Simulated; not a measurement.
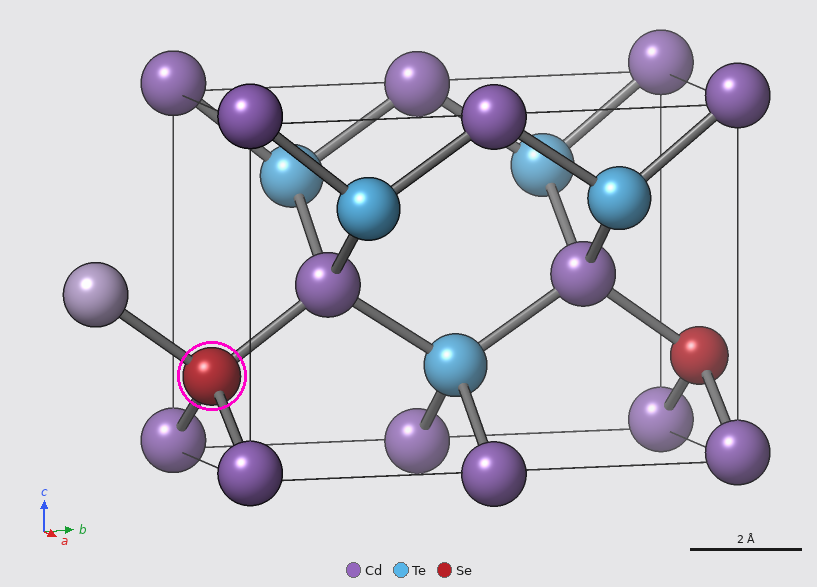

Ball-and-stick representation of a periodic structure, projected slightly off an axis. The frame is the conventional unit cell; atoms at its boundary are shown with their periodic copies. The neighbours of the ringed atom that lie outside the box are added in fainter colours.

Cell parameters: a = 4.608 Å, b = 9.219 Å, c = 6.501 Å, α = 90.00°, β = 90.00°, γ = 90.00°.

Sticks mark Cd–Se up to 3.41 Å, Cd–Te up to 3.59 Å (cut-off distances).

Q: What is the chemical formula?

A: Cd4Te3Se. The cell holds 4 Cd, 3 Te, 1 Se, counting shared atoms by their share.

Q: Describe the circled atom and its bonds.

A: It is the only selenium atom in the cell, bonded to four Cd in a tetrahedral arrangement at about 2.7 Å.

Q: State the space group and its number.

A: Pmm2 (No. 25).

Q: What does the coordination shell of Te look like?

A: Each Te has four Cd in a tetrahedral arrangement at about 2.8 Å.

Q: What kind of network do the bonds form?

A: The bonds build a three-dimensional framework.

Provenance: a structure listed in the Materials Project. Earlier steps of the study may have refined or changed the cell and positions. An electronic-structure calculation with the program was run on it.

Time and hardware: the PBE single point behind this (16 atoms in its input) took 1.9 min of wall time on 2 threads of Intel Xeon Platinum 8259CL (Skylake/Cascade Lake), with a peak memory of 2.1 GiB. Launch command: `dft run input.yaml --threads 2 --pin off --max-ram 5120MiB --backend cpu --events-out ev --progress --plain --runs-dir out`. The host was shared, so the time is rough. The program was a development build.
